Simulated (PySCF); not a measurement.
**Density-of-states run of TaS2 (part 1 of 2)**

The run: density-of-states run of TaS2 (3 atoms in the cell). Method and program: Kohn-Sham DFT of a periodic cell in Gaussian orbitals, PBEsol, DZVP-MOLOPT-SR/GTH-PBE, no spin polarisation (PySCF 2.14.0).

The structure derives from a Materials Project entry.

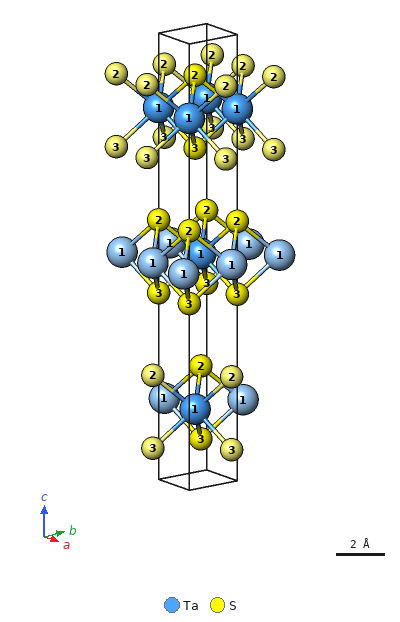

Figure 1. The structure as given in the input (ball-and-stick view of the cell 3 times as large as that of the calculation, set on its symmetry axes, seen slightly off an axis; neighbours outside the cell are drawn fainter; atoms are numbered from 1 in the order of the input). An atom can appear more than once, as a periodic image. Near neighbours in the periodic cell (some may lie outside the picture): Ta has 6 S at 2.47 Å; S has 3 Ta at 2.47 Å.

**Input**
```python
import json
import numpy as np
from pyscf.pbc import gto, scf, dft, df

cell = gto.Cell()
cell.a = '''
  1.6688130158    0.9634896439    6.3284135830
 -1.6688130158    0.9634896439    6.3284135830
  0.0000000000   -1.9269792878    6.3284135830'''
cell.atom = '''
Ta   0.0000000000    0.0000000000    3.1657697198
S    0.0000000000    0.0000000000    7.9442967215
S    0.0000000000    0.0000000000   11.0457095128'''
cell.unit = 'A'
cell.basis = {'S': 'DZVP-MOLOPT-SR-GTH-q6', 'Ta': 'DZVP-MOLOPT-SR-GTH-q13'}
cell.pseudo = {'S': 'GTH-PBE-q6', 'Ta': 'GTH-PBE-q13'}
cell.ke_cutoff = 88  # hartree
cell.exp_to_discard = 0.02
cell.precision = 1e-08
cell.space_group_symmetry = True
cell.symmorphic = False
cell.max_memory = 5880  # MB
cell.verbose = 4
cell.build()

res = {}
kpts = cell.make_kpts([10, 10, 10], space_group_symmetry=True, time_reversal_symmetry=True)
cell.space_group_symmetry = False  # the mesh holds the operations; no search on the supercells of the integral code
mf = dft.KRKS(cell, kpts, xc='pbesol')
mf = mf.multigrid_numint()
mf = mf.smearing(sigma=0.00183747, method='fermi')  # hartree
mf.conv_tol = 1e-07
mf.max_cycle = 60

mf.kernel()
res.update(converged=bool(mf.converged), e_tot=mf.e_tot, nelec=cell.nelectron, nao=cell.nao, mesh=list(map(int, cell.mesh)), a=cell.lattice_vectors().tolist(), coords=cell.atom_coords().tolist(),
           mo_energy=[np.real(x).tolist() for x in mf.mo_energy], mo_occ=[np.real(x).tolist() for x in mf.mo_occ])
res.update(e_free=mf.e_free, e_zero=mf.e_zero)
res.update(kpts=kpts.kpts_scaled_ibz.tolist(), weights=kpts.weights_ibz.tolist())
res['parts'] = {k: float(np.real(v)) for k, v in mf.scf_summary.items() if np.isscalar(v)}
json.dump(res, open('results.json', 'w'))
if not mf.converged:
    raise SystemExit('SCF not converged')

print('levels (eV)')
for i, kp in enumerate(res['kpts'][:40]):
    print('k %7.4f %7.4f %7.4f  ' % tuple(kp), ' '.join('%.3f' % (x * 27.211386) for x in res['mo_energy'][i][:18]))

mf = mf.to_khf()  # unfold to the whole mesh
kpts = mf.kpts
# Mulliken populations
dm, s = np.asarray(mf.make_rdm1()), np.asarray(mf.get_ovlp())
sites = cell.aoslice_by_atom()[:, 2:]
tot = np.einsum('kij,kji->i', dm, s).real / len(kpts)
res['mulliken'] = [cell.atom_charge(i) - tot[a0:a1].sum() for i, (a0, a1) in enumerate(sites)]
print('Mulliken charges', np.round(res['mulliken'], 5))

# density of states, Gaussians of 0.15 eV
e = np.asarray(mf.mo_energy).real.reshape(1, -1) * 27.211386
ef = mf.get_fermi()
ef = np.max(ef) * 27.211386
x = np.arange(-15, 10.01, 0.1) + round(ef, 1)
dos = np.exp(-((x[:, None, None] - e) / 0.15) ** 2 / 2).sum(-1).T / (0.15 * np.sqrt(2 * np.pi) * len(kpts)) * 2
res.update(dos_e=x.tolist(), dos=dos.tolist())
for a, b in zip(x[::5], dos.T[::5]):
    print('%8.2f' % a, ' '.join('%9.4f' % y for y in b))

# density on a uniform mesh
grids = dft.gen_grid.UniformGrids(cell)
grids.mesh = [35, 35, 35]
grids.build()
ni = dft.numint.KNumInt()
rho = [ni.get_rho(cell, x, grids, kpts) for x in [dm]]
np.save('rho.npy', np.reshape(rho, (-1, *grids.mesh)))
res['done'] = True
json.dump(res, open('results.json', 'w'))
```

Run on 4 threads of Intel Xeon (Granite Rapids), 192 GiB of memory available, shared host.

Command:
```bash
OMP_NUM_THREADS=4 python -u run.py > log
```

**The program's output**
```
UserWarning: Electron number 25 and spin 0 are not consistent in cell

  warnings.warn('Electron number %d and spin %d are not consistent '
Discarded 0 diffused primitive functions, 0 contracted functions

PySCF version 2.14.0

[INPUT] verbose = 4
[INPUT] num. atoms = 3
[INPUT] num. electrons = 25
[INPUT] charge = 0
[INPUT] spin (= nelec alpha-beta = 2S) = 0
[INPUT] symmetry False subgroup None
[INPUT] Mole.unit = A
[INPUT] Symbol           X                Y                Z      unit          X                Y                Z       unit  Magmom
[INPUT]  1 Ta     0.000000000000   0.000000000000   3.165769719800 AA    0.000000000000   0.000000000000   5.982437743863 Bohr   0.0
[INPUT]  2 S      0.000000000000   0.000000000000   7.944296721500 AA    0.000000000000   0.000000000000  15.012545055915 Bohr   0.0
[INPUT]  3 S      0.000000000000   0.000000000000  11.045709512800 AA    0.000000000000   0.000000000000  20.873365830695 Bohr   0.0

nuclear repulsion = -51.7892257351419
number of shells = 10
number of NR pGTOs = 168
number of NR cGTOs = 52
basis = {'S': 'DZVP-MOLOPT-SR-GTH-q6', 'Ta': 'DZVP-MOLOPT-SR-GTH-q13'}
ecp = {}
lattice vectors  a1 [3.153599553, 1.820731551, 11.958968475]
                 a2 [-3.153599553, 1.820731551, 11.958968475]
                 a3 [0.000000000, -3.641463102, 11.958968475]
dimension = 3
low_dim_ft_type = None
Cell volume = 412
exp_to_discard = 0.02
rcut = 31.84744199325403 (nimgs = [6 6 6])
precision = 1e-08
pseudo = {'S': 'GTH-PBE-q6', 'Ta': 'GTH-PBE-q13'}
ke_cutoff = 88
    = [55 55 55] mesh (166375 PWs)
[Cell] Point group symbol:  3m
time reversal: True
k-points in IBZ                         weights
  0:  0.000000,  0.000000,  0.000000    1/1000
  1:  0.500000,  0.000000,  0.000000    3/1000
  2:  0.500000,  0.500000,  0.000000    3/1000
  3:  0.500000,  0.500000,  0.500000    1/1000
  4:  0.600000,  0.000000,  0.000000    6/1000
  5:  0.600000,  0.400000,  0.000000    6/1000
  6:  0.600000,  0.500000, -0.000000    12/1000
  7:  0.600000,  0.500000,  0.400000    6/1000
  8:  0.600000,  0.500000,  0.500000    6/1000
  9:  0.600000,  0.600000,  0.000000    6/1000
 10:  0.600000,  0.600000,  0.400000    6/1000
 11:  0.600000,  0.600000,  0.500000    6/1000
 12:  0.600000,  0.600000,  0.600000    2/1000
 13:  0.700000,  0.000000,  0.000000    6/1000
 14:  0.700000,  0.300000,  0.000000    6/1000
 15:  0.700000,  0.400000, -0.000000    12/1000
 16:  0.700000,  0.400000,  0.400000    6/1000
 17:  0.700000,  0.500000, -0.000000    12/1000
 18:  0.700000,  0.500000,  0.300000    6/1000
 19:  0.700000,  0.500000,  0.400000    12/1000
 20:  0.700000,  0.500000,  0.500000    6/1000
 21:  0.700000,  0.600000,  0.000000    12/1000
 22:  0.700000,  0.600000,  0.300000    12/1000
 23:  0.700000,  0.600000,  0.400000    12/1000
 24:  0.700000,  0.600000,  0.500000    12/1000
 25:  0.700000,  0.600000,  0.600000    6/1000
 26:  0.700000,  0.700000,  0.000000    6/1000
 27:  0.700000,  0.700000,  0.300000    6/1000
 28:  0.700000,  0.700000,  0.400000    6/1000
 29:  0.700000,  0.700000,  0.500000    6/1000
 30:  0.700000,  0.700000,  0.600000    6/1000
 31:  0.700000,  0.700000,  0.700000    2/1000
 32:  0.800000,  0.000000,  0.000000    6/1000
 33:  0.800000,  0.200000,  0.000000    6/1000
 34:  0.800000,  0.300000,  0.000000    12/1000
 35:  0.800000,  0.300000,  0.300000    6/1000
 36:  0.800000,  0.400000,  0.000000    12/1000
 37:  0.800000,  0.400000,  0.300000    12/1000
 38:  0.800000,  0.400000,  0.400000    6/1000
 39:  0.800000,  0.500000,  0.000000    12/1000
 40:  0.800000,  0.500000,  0.200000    6/1000
 41:  0.800000,  0.500000,  0.300000    12/1000
 42:  0.800000,  0.500000,  0.400000    12/1000
 43:  0.800000,  0.500000,  0.500000    6/1000
 44:  0.800000,  0.600000,  0.000000    12/1000
 45:  0.800000,  0.600000,  0.200000    12/1000
 46:  0.800000,  0.600000,  0.300000    12/1000
 47:  0.800000,  0.600000,  0.400000    12/1000
 48:  0.800000,  0.600000,  0.500000    12/1000
 49:  0.800000,  0.600000,  0.600000    6/1000
 50:  0.800000,  0.700000,  0.000000    12/1000
 51:  0.800000,  0.700000,  0.200000    12/1000
 52:  0.800000,  0.700000,  0.300000    12/1000
 53:  0.800000,  0.700000,  0.400000    12/1000
 54:  0.800000,  0.700000,  0.500000    12/1000
 55:  0.800000,  0.700000,  0.600000    12/1000
 56:  0.800000,  0.700000,  0.700000    6/1000
 57:  0.800000,  0.800000,  0.000000    6/1000
 58:  0.800000,  0.800000,  0.200000    6/1000
 59:  0.800000,  0.800000,  0.300000    6/1000
 60:  0.800000,  0.800000,  0.400000    6/1000
 61:  0.800000,  0.800000,  0.500000    6/1000
 62:  0.800000,  0.800000,  0.600000    6/1000
 63:  0.800000,  0.800000,  0.700000    6/1000
 64:  0.800000,  0.800000,  0.800000    2/1000
 65:  0.900000,  0.000000,  0.000000    6/1000
 66:  0.900000,  0.100000,  0.000000    6/1000
 67:  0.900000,  0.200000,  0.000000    12/1000
 68:  0.900000,  0.200000,  0.200000    6/1000
 69:  0.900000,  0.300000,  0.000000    12/1000
 70:  0.900000,  0.300000,  0.200000    12/1000
 71:  0.900000,  0.300000,  0.300000    6/1000
 72:  0.900000,  0.400000,  0.000000    12/1000
 73:  0.900000,  0.400000,  0.200000    12/1000
 74:  0.900000,  0.400000,  0.300000    12/1000
 75:  0.900000,  0.400000,  0.400000    6/1000
 76:  0.900000,  0.500000,  0.000000    12/1000
 77:  0.900000,  0.500000,  0.100000    6/1000
 78:  0.900000,  0.500000,  0.200000    12/1000
 79:  0.900000,  0.500000,  0.300000    12/1000
 80:  0.900000,  0.500000,  0.400000    12/1000
 81:  0.900000,  0.500000,  0.500000    6/1000
 82:  0.900000,  0.600000,  0.000000    12/1000
 83:  0.900000,  0.600000,  0.100000    12/1000
 84:  0.900000,  0.600000,  0.200000    12/1000
 85:  0.900000,  0.600000,  0.300000    12/1000
 86:  0.900000,  0.600000,  0.400000    12/1000
 87:  0.900000,  0.600000,  0.500000    12/1000
 88:  0.900000,  0.600000,  0.600000    6/1000
 89:  0.900000,  0.700000,  0.000000    12/1000
 90:  0.900000,  0.700000,  0.100000    12/1000
 91:  0.900000,  0.700000,  0.200000    12/1000
 92:  0.900000,  0.700000,  0.300000    12/1000
 93:  0.900000,  0.700000,  0.400000    12/1000
 94:  0.900000,  0.700000,  0.500000    12/1000
 95:  0.900000,  0.700000,  0.600000    12/1000
 96:  0.900000,  0.700000,  0.700000    6/1000
 97:  0.900000,  0.800000,  0.000000    12/1000
 98:  0.900000,  0.800000,  0.100000    12/1000
 99:  0.900000,  0.800000,  0.200000    12/1000
100:  0.900000,  0.800000,  0.300000    12/1000
101:  0.900000,  0.800000,  0.400000    12/1000
102:  0.900000,  0.800000,  0.500000    12/1000
103:  0.900000,  0.800000,  0.600000    12/1000
104:  0.900000,  0.800000,  0.700000    12/1000
105:  0.900000,  0.800000,  0.800000    6/1000
106:  0.900000,  0.900000,  0.000000    6/1000
107:  0.900000,  0.900000,  0.100000    6/1000
108:  0.900000,  0.900000,  0.200000    6/1000
109:  0.900000,  0.900000,  0.300000    6/1000
110:  0.900000,  0.900000,  0.400000    6/1000
111:  0.900000,  0.900000,  0.500000    6/1000
112:  0.900000,  0.900000,  0.600000    6/1000
113:  0.900000,  0.900000,  0.700000    6/1000
114:  0.900000,  0.900000,  0.800000    6/1000
115:  0.900000,  0.900000,  0.900000    2/1000

******** <class 'pyscf.pbc.scf.smearing.SmearingKsymAdaptedKRKS'> ********
method = SmearingKsymAdaptedKRKS
initial guess = minao
damping factor = 0
level_shift factor = 0
DIIS = <class 'pyscf.scf.diis.CDIIS'>
diis_start_cycle = 1
diis_space = 8
diis_damp = 0
SCF conv_tol = 1e-07
SCF conv_tol_grad = None
SCF max_cycles = 60
direct_scf = True
direct_scf_tol = 1e-13

******** PBC SCF flags ********
N kpts (BZ) = 1000
N kpts (IBZ) = 116
Exchange divergence treatment (exxdiv) = ewald
    madelung (= occupied orbital energy shift) = 0.030452298661496888
    Total energy shift due to Ewald probe charge = -1/2 * Nelec*madelung = -0.380653733269
DF object = <pyscf.pbc.df.fft.FFTDF object>
XC functionals = pbesol
small_rho_cutoff = 0
Uniform grid, mesh = [55 55 55]
Set gradient conv threshold to 0.000316228
nelec by numeric integration = 25.00000000000002
init E= -78.4336870316491
    sigma = 0.00183747  Optimized mu = 0.363771545962  entropy = 0.481764325525
nelec by numeric integration = 24.99999999997101
    Total E(T) = -78.5454330668931  Free energy = -78.5463182943883  E0 = -78.5458756806407
cycle= 1 E= -78.5454330668931  delta_E= -0.112  |g|= 5.15  |ddm|=   47
    sigma = 0.00183747  Optimized mu = 0.37445674806  entropy = 0.295489649399
nelec by numeric integration = 24.999999999940204
    Total E(T) = -78.1115497148169  Free energy = -78.112092668183  E0 = -78.1118211914999
cycle= 2 E= -78.1115497148169  delta_E= 0.434  |g|=   15  |ddm|= 29.9
    sigma = 0.00183747  Optimized mu = 0.297146551641  entropy = 0.529850524736
nelec by numeric integration = 25.000000000029264
    Total E(T) = -78.6102844236653  Free energy = -78.6112580081089  E0 = -78.6107712158871
cycle= 3 E= -78.6102844236653  delta_E= -0.499  |g|= 4.05  |ddm|= 22.6
    sigma = 0.00183747  Optimized mu = 0.324990983615  entropy = 0.439824817467
nelec by numeric integration = 24.99999999999309
    Total E(T) = -78.6508795714361  Free energy = -78.6516877363435  E0 = -78.6512836538898
cycle= 4 E= -78.6508795714361  delta_E= -0.0406  |g|= 0.301  |ddm|= 6.93
    sigma = 0.00183747  Optimized mu = 0.324008400834  entropy = 0.436639264038
nelec by numeric integration = 24.99999999999372
    Total E(T) = -78.6511285103354  Free energy = -78.6519308218839  E0 = -78.6515296661096
cycle= 5 E= -78.6511285103354  delta_E= -0.000249  |g|= 0.178  |ddm|= 1.36
    sigma = 0.00183747  Optimized mu = 0.323852686684  entropy = 0.439925317489
nelec by numeric integration = 24.999999999993737
    Total E(T) = -78.6512761364989  Free energy = -78.652084486072  E0 = -78.6516803112855
cycle= 6 E= -78.6512761364989  delta_E= -0.000148  |g|= 0.0291  |ddm|= 0.537
    sigma = 0.00183747  Optimized mu = 0.323858452609  entropy = 0.439891722824
nelec by numeric integration = 24.99999999999368
    Total E(T) = -78.6512770403707  Free energy = -78.6520853282147  E0 = -78.6516811842927
cycle= 7 E= -78.6512770403707  delta_E= -9.04e-07  |g|= 0.015  |ddm|= 0.0499
    sigma = 0.00183747  Optimized mu = 0.323868434194  entropy = 0.439823030637
nelec by numeric integration = 24.999999999993676
    Total E(T) = -78.6512774772047  Free energy = -78.6520856388289  E0 = -78.6516815580168
cycle= 8 E= -78.6512774772047  delta_E= -4.37e-07  |g|= 0.00031  |ddm|= 0.0193
    sigma = 0.00183747  Optimized mu = 0.323868197472  entropy = 0.43981991818
nelec by numeric integration = 24.999999999993676
    Total E(T) = -78.6512774834552  Free energy = -78.6520856393603  E0 = -78.6516815614077
cycle= 9 E= -78.6512774834552  delta_E= -6.25e-09  |g|= 7.53e-05  |ddm|= 0.0014
    sigma = 0.00183747  Optimized mu = 0.323866204406  entropy = 0.439827112701
```

Cost: the PySCF run behind this (3 atoms in its input) took 33 min on 4 threads of Intel Xeon 6975P-C (Granite Rapids). The machine was shared with other jobs, which can slow a run.
